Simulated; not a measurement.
System: TeRh, space group P6_3/mmc (No. 194).

Starting cell:
```
CELL_PARAMETERS angstrom
3.99000 0.00000 0.00000
-1.99500 3.45544 0.00000
0.00000 0.00000 5.66000
ATOMIC_POSITIONS crystal
Te 0.33333 0.66667 0.25000
Te 0.66667 0.33333 0.75000
Rh 0.00000 0.00000 0.00000
Rh 0.00000 0.00000 0.50000
```

Computed with an electronic-structure code: all atoms of one element of a crystal moved along a line, all else fixed, by plane-wave density functional theory with PAW datasets, free energies less that of the undisturbed cell, pressure positive in compression; scalar-relativistic. Level: r2SCAN, no spin polarisation.

```tsv
setting	value
wave cutoff	500 eV
k mesh	12×12×8
occupations	Gaussian
smearing width	0.15 eV
k shift	(0, 0, 0) (mesh steps)
start	as given
moved element	Rh
direction	(0.7071, -0.7071, 0) (Cartesian unit vector)
```

What does the calculation give for the energy change, force along the direction (sum over moved atoms) and pressure against displacement? The displacement takes the values −0.100, −0.050, 0.000, 0.075 Å.

The energy rises on both sides of the starting structure, which is therefore the lowest of these points. The energy change is 0.0552 eV/cell at displacement −0.100 Å and 0.0308 eV/cell at 0.075 Å; the lowest computed point is at displacement 0.000 Å (0.0000 eV/cell), and no other minimum shows. The force along the direction (sum over moved atoms) falls from 1.13 eV/Å at displacement −0.100 Å to −0.83 eV/Å at 0.075 Å, and changes sign near 0.000 Å. The pressure goes from 4.039 GPa at displacement −0.100 Å to 3.770 GPa at 0.075 Å, not monotonically, with a low of 3.425 GPa at 0.000 Å.

```json
{"displacement (Å)": "-0.100", "energy change (eV/cell)": "0.0552", "force along the direction (sum over moved atoms) (eV/Å)": "1.13", "pressure (GPa)": "4.039"}
{"displacement (Å)": "-0.050", "energy change (eV/cell)": "0.0136", "force along the direction (sum over moved atoms) (eV/Å)": "0.55", "pressure (GPa)": "3.579"}
{"displacement (Å)": "0.000", "energy change (eV/cell)": "0.0000", "force along the direction (sum over moved atoms) (eV/Å)": "0.00", "pressure (GPa)": "3.425"}
{"displacement (Å)": "0.075", "energy change (eV/cell)": "0.0308", "force along the direction (sum over moved atoms) (eV/Å)": "-0.83", "pressure (GPa)": "3.770"}
```

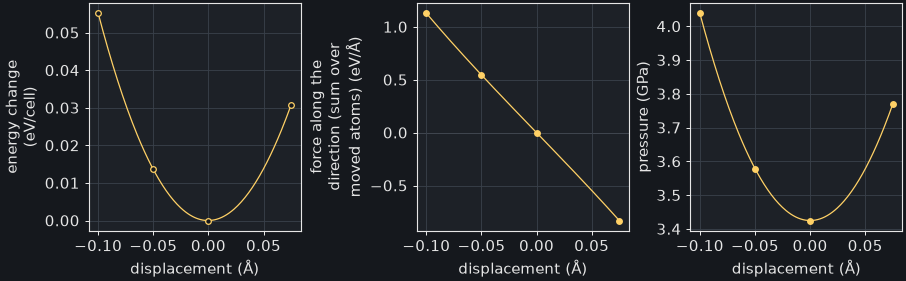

Note: reference crystal is not relaxed.

Timing: 4 of the runs behind this (r2SCAN single point; inputs of 4 atoms) needed 45 s to 4.2 min of wall time each, on one thread of Arm Neoverse V1. Launch command: `dft run input.yaml --threads 1 --pin off --max-ram 2560MiB --backend cpu --events-out ev --progress --plain --runs-dir out`. The hosts were shared, and the program was a development build.
